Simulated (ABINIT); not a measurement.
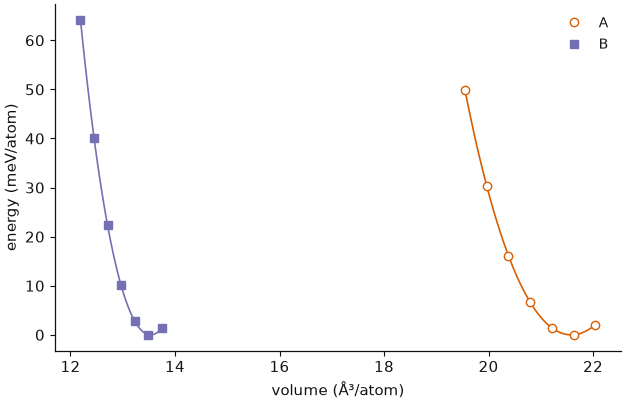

The figure compares two calculations of the energy against volume, each curve from its own zero. The first is for BaO, space group Fm-3m (No. 225).

The cell holds 2 atoms.

Method: plane-wave DFT, no spin polarisation; energies at scaled volumes of the given cell, shape and fractions fixed, counted from the fit's minimum, third-order Birch-Murnaghan fit (ABINIT 10.8.3). Level: PBE.

```json
{"setting": "k mesh", "value": "8×8×8"}
{"setting": "occupations", "value": "Fermi–Dirac"}
{"setting": "smearing width", "value": "0.05 eV"}
{"setting": "potentials", "value": "SPMS NC PBE v1.0"}
{"setting": "wave cutoff", "value": "1088 eV"}
```

In the second, Ba is replaced by Cd on all its sites, which gives CdO in the same structure.

> Which of A and B is the second calculation, and what did the change do?

B. The equilibrium volume falls from 21.58 to 13.53 Å³/atom (−37 %) and the bulk modulus rises from 69.4 to 126.6 GPa (+82 %).

For both, limits of the calculation: pressures at fixed basis lie under the slope of the energies.

V0 and the bulk modulus come from third-order Birch–Murnaghan fits.

Timing: of two timed runs behind this (PBE equation of state; inputs of 2 atoms), the shorter took 3.5 min of wall time and the longer 5.5 min, on one thread of Arm Neoverse V1. Launch command: `abinit run.abi > log 2>&1`. The hosts were shared, so the times are rough.
